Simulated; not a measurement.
# ZrO₂: what the fields show

```cif
data_structure
_symmetry_space_group_name_H-M 'P 1'
_symmetry_Int_Tables_number 1
_cell_length_a 4.0134
_cell_length_b 4.0134
_cell_length_c 10.6960
_cell_angle_alpha 90.000
_cell_angle_beta 90.000
_cell_angle_gamma 90.000
_cell_volume 172.28
loop_
_atom_site_label
_atom_site_type_symbol
_atom_site_fract_x
_atom_site_fract_y
_atom_site_fract_z
_atom_site_occupancy
Zr1 Zr 0.00000 0.00000 0.00000 1
Zr2 Zr 0.50000 0.50000 0.50000 1
Zr3 Zr 0.00000 0.50000 0.25000 1
Zr4 Zr 0.50000 0.00000 0.75000 1
O1 O 0.00000 0.00000 0.79864 1
O2 O 0.50000 0.50000 0.29864 1
O3 O 0.00000 0.00000 0.20136 1
O4 O 0.50000 0.50000 0.70136 1
O5 O 0.00000 0.50000 0.45136 1
O6 O 0.50000 0.00000 0.95136 1
O7 O 0.00000 0.50000 0.04864 1
O8 O 0.50000 0.00000 0.54864 1
```

Space group I4₁/amd; a cell that goes back to a database of computed crystals (as listed there, or changed since), not necessarily the ambient phase.

The calculation used an electronic-structure code, DFT r2SCAN, scalar-relativistic, plane waves, PAW.

Core electrons are frozen (PAW), and the valence fields are smoothed inside the atomic spheres.

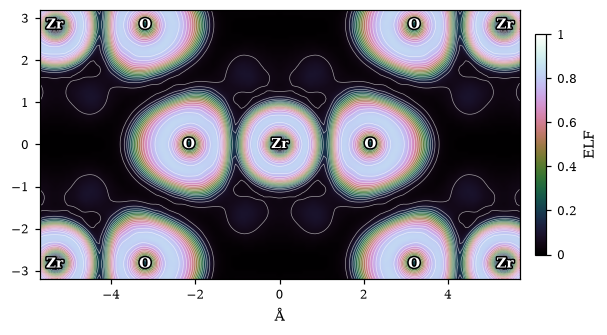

Figure 1. ELF on the (110) plane of the conventional cell.

Q: Describe what can be read from this map.

A: Atoms in the plane: Zr and O.
Zr–O (2.15 Å): the ELF peaks at about 0.85 in the valence shell of O, 0.6 Å from its nucleus, and drops to about 0.20 between the two atoms (no localised pair shows between them).
The features right at Zr lie inside the PAW spheres, where the map follows smoothed inner orbitals and isn't to be read closely.

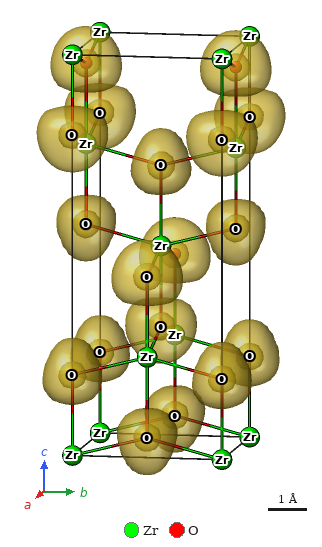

Figure 2. Isosurface of the ELF at 0.7 (yellow), seen slightly off an axis. Only the valence region is drawn (cores and ρ < 0.01 e/Å³ removed). Sticks mark near contacts.

Q: Where are the electrons localised?

A: At this value the surface marks out eight regions wrapped around O (the valence shell of each), counted in one cell of 12 atoms. Regions shared between cells count once. Profiles from the grid: Zr–O (2.07 Å): the ELF peaks at about 0.80 in the valence shell of O, 0.6 Å from its nucleus, and drops to about 0.20 between the two atoms; no localised pair shows between them.

Q: Does the calculation make it a metal, or give it a gap?

A: It is gapped, with a Kohn–Sham gap of 4.5 eV at the computed k-points (the band edges may lie off the mesh, which would make the gap smaller).

Run time: a run of the r2SCAN single point behind this (6 atoms in its input) took 29 s of wall time on one thread of AMD EPYC 7R43 (Zen 3), with a peak memory of 0.89 GiB. Launch command: `dft run input.yaml --threads 1 --pin off --max-ram 2560MiB --backend cpu --events-out ev --progress --plain --runs-dir out`. The host was shared, and the program was a development build.
